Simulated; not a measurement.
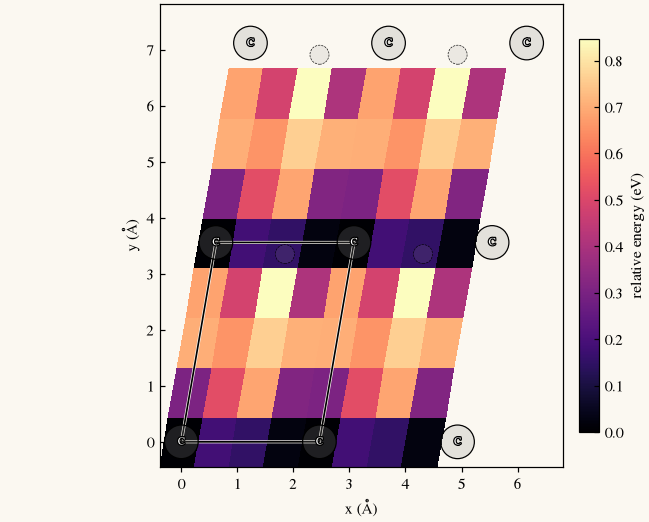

Energy landscape of Cu on a C(111) slab cut from the Fmmm phase, its upper half relaxed before the scan (24 atoms of substrate and one adsorbate in a 2 × 2 cell). Cu is moved over the surface cell at a fixed height above a rigid substrate; the origin of the map has the adsorbate above C21; the height is held at 2.80 Å. Places are given modulo a cell vector. The map is drawn in real space over the plane of the surface. Grid: 4 × 4 points. Places are given in fractions of the 1 × 1 surface cell. Energies are in eV, from the lowest grid point. Energies and slopes of some neighbouring points disagree (a jump in structure or state, or too coarse a mesh). The magnetic moment jumps between some neighbouring points. At a fixed height the lowest place need not be the adsorption site. Method: DFT PBE+D3(BJ), scalar-relativistic, plane waves, PAW. Settings: cutoff 420 eV, k-mesh 6×4×1, gaussian smearing 0.05 eV, spin-polarised.

The picture shows one coloured cell a grid point, labelled circles for the atoms of the top layer and small ones for the second layer, the outline of one cell of the 2 × 2 shown. 

### What does the map say about the system?

The lowest grid point is at the top site over a surface C atom, (0/4, 0/4) of the cell vectors. The highest grid point, (2/4, 3/4) of the cell vectors [nearest 1 C at 3.13 Å], lies 0.85 eV above the lowest. At the lowest point the adsorbate has 1 C at 2.80 Å as nearest neighbours, at the highest 1 C at 3.13 Å.

The input of one point:

```yaml
crystal:
  lattice:
    - [4.9292228555, 0.0, 0.0]
    - [1.233273801, 7.11731573, 0.0]
    - [0.0, 0.0, 22.0976439807]
  atoms:
    - { symbol: C, position: [0.3564276906, 0.0749816471, 0.1810147726] }
    - { symbol: C, position: [0.3564276906, 0.5749816471, 0.1810147726] }
    - { symbol: C, position: [0.8564276906, 0.0749816471, 0.1810147726] }
    - { symbol: C, position: [0.8564276906, 0.5749816471, 0.1810147726] }
    - { symbol: C, position: [0.0989390321, 0.1049812656, 0.2117427944] }
    - { symbol: C, position: [0.0989390321, 0.6049812656, 0.2117427944] }
    - { symbol: C, position: [0.5989390321, 0.1049812656, 0.2117427944] }
    - { symbol: C, position: [0.5989390321, 0.6049812656, 0.2117427944] }
    - { symbol: C, position: [0.0841110518, 0.1649631035, 0.2731810166] }
    - { symbol: C, position: [0.0841110518, 0.6649631035, 0.2731810166] }
    - { symbol: C, position: [0.5841110518, 0.1649631035, 0.2731810166] }
    - { symbol: C, position: [0.5841110518, 0.6649631035, 0.2731810166] }
    - { symbol: C, position: [0.3266667411, 0.1947547747, 0.3030922834] }
    - { symbol: C, position: [0.3266667411, 0.6947547747, 0.3030922834] }
    - { symbol: C, position: [0.8266667411, 0.1947547747, 0.3030922834] }
    - { symbol: C, position: [0.8266667411, 0.6947547747, 0.3030922834] }
    - { symbol: C, position: [0.3105178341, 0.2597229232, 0.3670855441] }
    - { symbol: C, position: [0.3105178341, 0.7597229232, 0.3670855441] }
    - { symbol: C, position: [0.8105178341, 0.2597229232, 0.3670855441] }
    - { symbol: C, position: [0.8105178341, 0.7597229232, 0.3670855441] }
    - { symbol: C, position: [0.0532190897, 0.2889656717, 0.3936005118] }
    - { symbol: C, position: [0.0532190897, 0.7889656717, 0.3936005118] }
    - { symbol: C, position: [0.5532190897, 0.2889656717, 0.3936005118] }
    - { symbol: C, position: [0.5532190897, 0.7889656717, 0.3936005118] }
    - { symbol: Cu, position: [0.0532190897, 0.2889656717, 0.5203108526], spin: 1.0 }
basis:
  ecutwfc: 420
kpoints:
  mp_grid: { grid: [6, 4, 1] }
hamiltonian:
  xc: pbe
  pseudopotentials: { kind: paw, paw: { folder: soft_1 } }
  dispersion: d3bj
scf:
  occupations: { method: gaussian, width: 0.05 }
output:
  forces: true
  eigenvalues: true
  populations: true
magnetization:
  spin_polarized: true
efield:
  axis: 3
  dipole_correction: true
  ramp_width: 0.04
```

Each point was launched as `dft run input.yaml --threads 4 --pin off --max-ram 12288MiB --backend cpu --events-out ev --progress --plain --runs-dir out`. Time for the 16 points that were run: 90 min on 4 threads of Arm Neoverse V1 (shared host).
